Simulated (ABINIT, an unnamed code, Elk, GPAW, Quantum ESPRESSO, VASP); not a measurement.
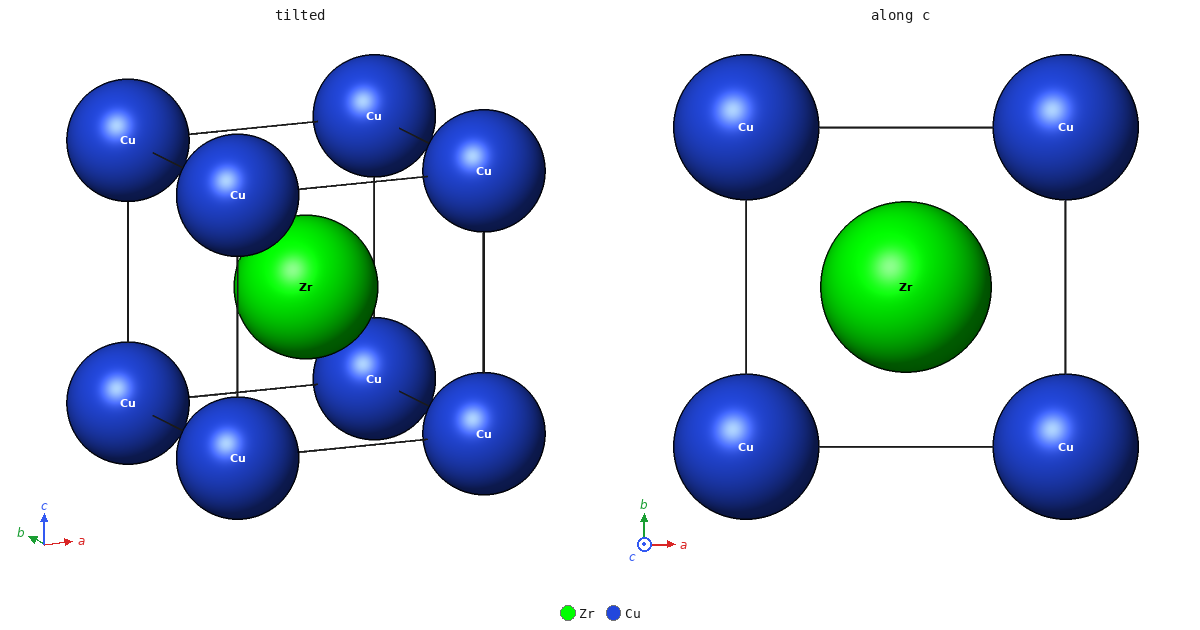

ZrCu, caesium chloride (CsCl, B2) type, space group Pm-3m (No. 221), a = 3.253 Å, b = 3.253 Å, c = 3.253 Å, α = 90.00°, β = 90.00°, γ = 90.00° (17.21 Å³/atom). Structure drawing (spheres-only), viewed slightly off an axis and along the c axis. Thin lines show the conventional unit cell, with boundary atoms drawn in all their periodic places. The cell is a structure listed in the Materials Project. It needn't be the stable form of this composition.

The cell was scaled uniformly, at fixed shape and fractional positions, in six programs or potential sets. Alike in all runs: functional PBE; k mesh 8 × 8 × 8 on the run's cell of 2 atoms; occupations fermi-dirac, width 0.05 eV; no spin polarisation; no spin-orbit coupling.

Energies from unnamed-code LAPW (all-electron):

| volume (Å³/atom) | E − E(lowest point) (meV/atom) |
| --- | --- |
| 16.174 | 42.84 |
| 16.518 | 22.74 |
| 16.862 | 9.32 |
| 17.206 | 1.93 |
| 17.550 | 0.00 |
| 17.895 | 3.00 |
| 18.239 | 10.45 |

> Fit a third-order Birch-Murnaghan equation of state to these points.

V0 = 17.51 Å³/atom (a0 = 3.272 Å), B0 = 118 GPa and B0′ = 4.1. V0 lies 1.8 % above the volume of the cell as given.

The same fit in all programs:

```tsv
program	V0 (Å³/atom)	a0 (Å)	B0 (GPa)	B0′
unnamed-code LAPW (all-electron)	17.51	3.272	118	4.1
Quantum ESPRESSO (SSSP 1.3 efficiency)	17.50	3.271	118	4.2
Elk (all-electron)	17.51	3.271	118	4.1
VASP (PBE potentials, release 64 Zr_sv, Cu)	?	?	?	?
GPAW (PAW data 1.2.1)	17.52	3.272	117	4.2
ABINIT (JTH PAW PBE v2.0)	17.51	3.271	119	4.0
```

> What does VASP (PBE potentials, release 64 Zr_sv, Cu) give?

V0 = 17.54 Å³/atom, a0 = 3.274 Å, B0 = 117 GPa and B0′ = 4.2. The other rows span 17.50 to 17.52 Å³/atom and 117 to 119 GPa.

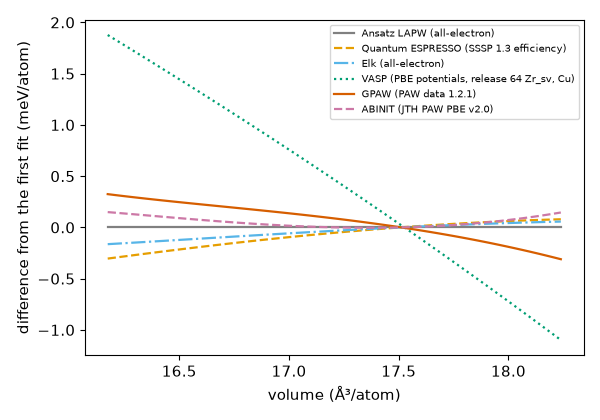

Each fitted curve, counted from its own minimum, less that of unnamed-code LAPW (all-electron). With one functional throughout, the spread comes from potentials, basis sets and numerical settings; B0′ is uncertain by a few tenths over so narrow a range.

How long it took:

- unnamed code: 169 s of wall time on 1 thread of an Intel Xeon at 2.5 GHz (Skylake/Cascade Lake).
- Quantum ESPRESSO: started by `OMP_NUM_THREADS=1 pw.x -in pw.in > pw.out`.
- Elk: started by `OMP_NUM_THREADS=4 elk`.
- VASP: started by `mpirun -np 1 vasp_std > vasp.out`.
- GPAW: started by `OMP_NUM_THREADS=1 python run.py`.
- ABINIT: started by `abinit run.abi > log 2>&1`.

Timed once on a shared host, so it is rough. The unnamed code's time covers its whole scan over volumes. A run may also have computed things that aren't shown. The unnamed code was a development build. The version of Quantum ESPRESSO was 7.5.
